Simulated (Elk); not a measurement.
**Run report: CoO, field-gradient calculation (part 1 of 2)**

System: CoO (Fm-3m, 2 atoms in the cell).
Method: DFT, PBE, all-electron APW+lo, Dirac cores, scalar-relativistic bands, spin-polarised (Elk 11.2.3 (patched build)).

The structure derives from an entry of the Crystallography Open Database. The run did not end well. It belongs to a series of runs on one base structure; here: linear mixing, beta0 = 0.05.

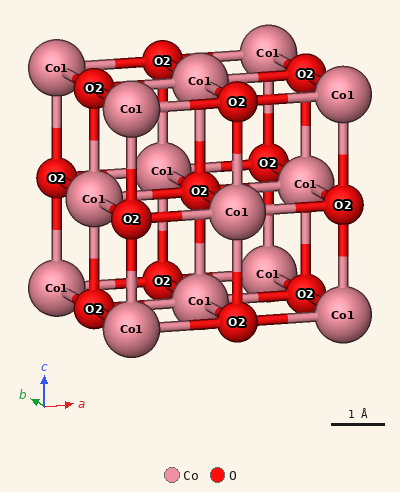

**Figure 1.** The structure (ball-and-stick view of the cell 4 times as large as that of the calculation, set on its symmetry axes, seen slightly off an axis; atoms are numbered from 1 in the order of the input). Near neighbours in the crystal (not all of them lie inside the picture): Co has 6 O at 2.13 Å; O has 6 Co at 2.13 Å.

Input (elk.in):
```
tasks
  0
  110
  115
  15

xctype
  20

rgkmax
  8.0

gmaxvr
  16.0

lmaxapw
  10

lmaxo
  7

lmaxi
  3

nrmtscf
  2.0

nempty
  8

epspot
  1e-06

epsengy
  1e-05

maxscl
  60

hmaxvr
  6.0

lradstp
  4

swidth
  0.002

mixtype
  0

beta0
  0.05

reducebf
  0.5

spinpol
  .true.

tforce
  .true.

sppath
  './'

avec
  0.00000000000 4.02795123464 4.02795123464
  4.02795123464 0.00000000000 4.02795123464
  4.02795123464 4.02795123464 0.00000000000

atoms
  2
  'Co.in'
  1
  0.000000000000 0.000000000000 0.000000000000   0.000 0.000 -0.500
  'O.in'
  1
  0.500000000000 0.500000000000 0.500000000000   0.000 0.000 0.000

ngridk
  13 13 13
```

Standard output:
```
┌─────────────────────────────────┐
│ Elk code version 11.2.3 started │
└─────────────────────────────────┘

┌──────────────────┐
│ Current task : 0 │
└──────────────────┘

Warning(init1): few empty states an atom for a second variation :    8.000000000
 they are its basis, with spin, DFT+U, afieldc (12 by default), in Hartree-Fock and RDMFT; 30 and more for pressures

Warning(gndstate): failed to reach self-consistency after 60 loops

Warning(gndstate): core states of species 1 leak from the muffin-tin :   0.2037938569E-02

Warning(wrtlin): forces by the species files' one radial function for each l
 from d on can be 45 meV/Angstrom off; nxlo 2 with lorbcnd mends it

Warning(gndstate): forces or DFT+U at lmaxo under 8 : 7
 silicon's forces are 2 per cent off at 6: type lmaxo 8 and lmaxapw 10

Warning(gndstate): forces can be off the total's slope: 2 to 8 per cent in diamond at rgkmax 7
 and under, 4e-4 Ha/bohr in iron by PBE: check them with a larger rgkmax

┌────────────────────┐
│ Current task : 110 │
└────────────────────┘

Warning(init1): few empty states an atom for a second variation :    8.000000000
 they are its basis, with spin, DFT+U, afieldc (12 by default), in Hartree-Fock and RDMFT; 30 and more for pressures

Info(mossbauer):
 Mossbauer parameters written to MOSSBAUER.OUT

┌────────────────────┐
│ Current task : 115 │
└────────────────────┘

Info(writeefg): electric field gradient written to EFG.OUT

┌───────────────────┐
│ Current task : 15 │
└───────────────────┘

Warning(init1): few empty states an atom for a second variation :    8.000000000
 they are its basis, with spin, DFT+U, afieldc (12 by default), in Hartree-Fock and RDMFT; 30 and more for pressures

Info(writelsj):
 muffin-tin L, S and J expectation values written to LSJ.OUT

┌──────────────────┐
│ Elk code stopped │
└──────────────────┘
```

INFO.OUT (set-up, first and last loops):
```
┌─────────────────────────┐
│ Elk code version 11.2.3 │
└─────────────────────────┘

All units are atomic (Hartree, Bohr, etc.)

┌─────────────────────────────────────────────────┐
│ Ground-state run starting from atomic densities │
└─────────────────────────────────────────────────┘

Lattice vectors :
   0.000000000       4.027951235       4.027951235
   4.027951235       0.000000000       4.027951235
   4.027951235       4.027951235       0.000000000

Reciprocal lattice vectors :
 -0.7799480358      0.7799480358      0.7799480358
  0.7799480358     -0.7799480358      0.7799480358
  0.7799480358      0.7799480358     -0.7799480358

Unit cell volume      :    130.7021127
Brillouin zone volume :    1.897828645

Muffin-tin inner radius fraction :   0.1000000000E-01

Nuclei treated as point charges

Species : 1 (Co)
 parameters loaded from : Co.in
 name : cobalt
 nuclear charge    :   -27.00000000
 electronic charge :    27.00000000
 atomic mass :    107428.6517
 muffin-tin radius :    2.110000000
 number of radial points in muffin-tin :    997
 inner part over the whole radius :   0.9831517416E-02
 number on inner part of muffin-tin    :    713
 approximate nuclear radius :   0.7243775530E-04
 number of mesh points to nuclear radius :    365
 atomic positions (lattice), magnetic fields (Cartesian) :
  1 :   0.00000000  0.00000000  0.00000000    0.00000000  0.00000000 -0.50000000

Species : 2 (O)
 parameters loaded from : O.in
 name : oxygen
 nuclear charge    :   -8.000000000
 electronic charge :    8.000000000
 atomic mass :    29165.12205
 muffin-tin radius :    1.580000000
 number of radial points in muffin-tin :    597
 inner part over the whole radius :   0.9807306492E-02
 number on inner part of muffin-tin    :    417
 approximate nuclear radius :   0.5115538663E-04
 number of mesh points to nuclear radius :    195
 atomic positions (lattice), magnetic fields (Cartesian) :
  1 :   0.50000000  0.50000000  0.50000000    0.00000000  0.00000000  0.00000000

Total number of atoms per unit cell :    2
Total muffin-tin volume :    55.87110163
 ratio of muffin-tin to unit cell volume :   0.4274690016

Spin treatment :
 spin-polarised
 global magnetic field (Cartesian) :    0.000000000       0.000000000       0.000000000
 collinear magnetisation in z-direction

Number of Bravais lattice symmetries :   48
Number of crystal symmetries         :   48
Crystal has inversion symmetry
Real symmetric eigensolver will be used

k-point grid :     13    13    13
k-point offset :    0.000000000       0.000000000       0.000000000
k-point set is reduced with full crystal symmetry group
Total number of k-points :       84

Muffin-tin radius times maximum |G+k| :    8.000000000
 using average radius
Maximum |G+k| for APW functions       :    4.336043360
Maximum (1/2)|G+k|²                   :    9.400636012
Maximum |G| for potential and density :    16.00000000
Constant for pseudocharge density :    8
 order of it for each species :   15  15
 order of it for pair densities of each species (exact exchange by exxq0 0: 16) :   15   9
Radial integration step length :    4

G-vector grid sizes :     30    30    30
Number of G-vectors :     9185

Maximum angular momentum used for
 APW functions            :   10
 outer part of muffin-tin :    7
 inner part of muffin-tin :    3

Total nuclear charge    :   -35.00000000
Total core charge       :    14.00000000
Total valence charge    :    21.00000000
Total excess charge     :    0.000000000
Total electronic charge :    35.00000000

Effective Wigner radius, rₛ :   0.9624436645

Number of empty states         :     16
Total number of valence states :     54
Total number of core states    :     14

Third-order local-orbitals added for an l without core states : T
Total number of local-orbitals :     30

Exchange-correlation functional :     20     0     0
 Perdew-Burke-Ernzerhof, Phys. Rev. Lett. 77, 3865 (1996)
 gradient requirement :    1
 generalised gradient approximation (GGA)

Smearing type :    3
 Fermi-Dirac
Smearing width :   0.2000000000E-02
Effective electronic temperature (K) :    631.5500496

Mixing type :    0
 Linear mixing

Kohn-Sham potential initialised from atomic data

┌──────────────────────────────┐
│ Self-consistent loop started │
└──────────────────────────────┘

┌─────────────────┐
│ Loop number : 1 │
└─────────────────┘

Energies :
 Fermi                       :     0.18042299712534
 sum of occupied eigenvalues :     -846.06038145409
 electron kinetic            :      1489.2848669535
 core electron kinetic       :      1337.4548128845
 Coulomb                     :     -2890.1526762243
 Coulomb potential           :     -2243.2744476393
 nuclear-nuclear             :     -254.87896930060
 electron-nuclear            :     -3035.1474004080
 Hartree                     :      399.87369348426
 Madelung                    :     -1768.5154524047
 xc potential                :     -91.910520977744
 xc effective B-field        :    -0.16957655430822
 external B-field            :      0.0000000000000
 exchange                    :     -66.833779680100
 correlation                 :     -1.5302324634951
 electron entropic           :    -0.13877719754186E-02
 total energy                :     -1469.2332091864
 (external B-field energy excluded from total)

Density of states at Fermi energy :    108.9495141
 (states/Hartree/unit cell)

Estimated indirect band gap :   0.2828006919E-03
 from k-point 76 to k-point 7
Estimated direct band gap   :   0.9383749609E-03
 at k-point 43

Charges :
 core                        :    14.00000000
 valence                     :    21.00000000
 interstitial                :    2.546346869
 muffin-tins (core leakage)
  species : 1 (Co)
   atom 1                    :    25.03061697     (  0.2033878288E-02)
  species : 2 (O)
   atom 1                    :    7.423036165     ( -0.1789175643E-06)
 total in muffin-tins        :    32.45365313
 total calculated charge     :    34.99742203
 total charge                :    35.00000000
 error                       :   0.2577974688E-02

Moments :
 interstitial                :   0.5171300834E-01
 muffin-tins
  species : 1 (Co)
   atom 1                    :    2.775714382
  species : 2 (O)
   atom 1                    :   0.1727183539
 total in muffin-tins        :    2.948432736
 total moment                :    3.000145744

┌─────────────────┐
│ Loop number : 2 │
└─────────────────┘

Energies :
 Fermi                       :     0.18273651313846
 sum of occupied eigenvalues :     -845.86178858509
 electron kinetic            :      1489.4020783334
 core electron kinetic       :      1337.4432847024
 Coulomb                     :     -2890.2809818548
 Coulomb potential           :     -2242.9404203278
 nuclear-nuclear             :     -254.87896930060
 electron-nuclear            :     -3035.7329508739
 Hartree                     :      400.33093831964
 Madelung                    :     -1768.8107716909
 xc potential                :     -92.163619270643
 xc effective B-field        :    -0.16780480162068
 external B-field            :      0.0000000000000
 exchange                    :     -66.829576983585
 correlation                 :     -1.5313960387788
 electron entropic           :    -0.13860634470513E-02
 total energy                :     -1469.2412626072
 (external B-field energy excluded from total)

Density of states at Fermi energy :    108.2848992
 (states/Hartree/unit cell)

Estimated indirect band gap :   0.3405092828E-03
 from k-point 35 to k-point 55
Estimated direct band gap   :   0.1451868929E-02
 at k-point 35

Charges :
 core                        :    14.00000000
 valence                     :    21.00000000
 interstitial                :    2.565657177
 muffin-tins (core leakage)
  species : 1 (Co)
   atom 1                    :    25.07472822     (  0.2026021049E-02)
  species : 2 (O)
   atom 1                    :    7.359614599     ( -0.1780803496E-06)
 total in muffin-tins        :    32.43434282
 total calculated charge     :    34.99743707
 total charge                :    35.00000000
 error                       :   0.2562933946E-02

Moments :
 interstitial                :   0.5465279795E-01
 muffin-tins
  species : 1 (Co)
   atom 1                    :    2.755467773
  species : 2 (O)
   atom 1                    :   0.1899223698
 total in muffin-tins        :    2.945390143
 total moment                :    3.000042941

RMS change in Kohn-Sham potential (target) :    2.655424284     (  0.1000000000E-05)
Absolute change in total energy (target)   :   0.8053420757E-02 (  0.1000000000E-04)

[... loops left out ...]

┌──────────────────┐
│ Loop number : 59 │
└──────────────────┘

Energies :
 Fermi                       :     0.28738747191911
 sum of occupied eigenvalues :     -841.26846839231
 electron kinetic            :      1489.1144366793
 core electron kinetic       :      1337.3915415344
 Coulomb                     :     -2889.5898267304
 Coulomb potential           :     -2241.6468592262
 nuclear-nuclear             :     -254.87896930060
 electron-nuclear            :     -3035.6117855183
 Hartree                     :      400.90092808845
 Madelung                    :     -1768.7663971173
 xc potential                :     -88.580449344820
 xc effective B-field        :    -0.15554933172224
 external B-field            :      0.0000000000000
 exchange                    :     -66.717244755636
 correlation                 :     -1.5362393203146
 electron entropic           :    -0.14575332582483E-02
 total energy                :     -1468.7303316603
 (external B-field energy excluded from total)

Density of states at Fermi energy :    111.4294859
 (states/Hartree/unit cell)
```

The Elk run behind this (2 atoms in its input) lasted 5.3 min of wall time on one thread (processor not recorded).
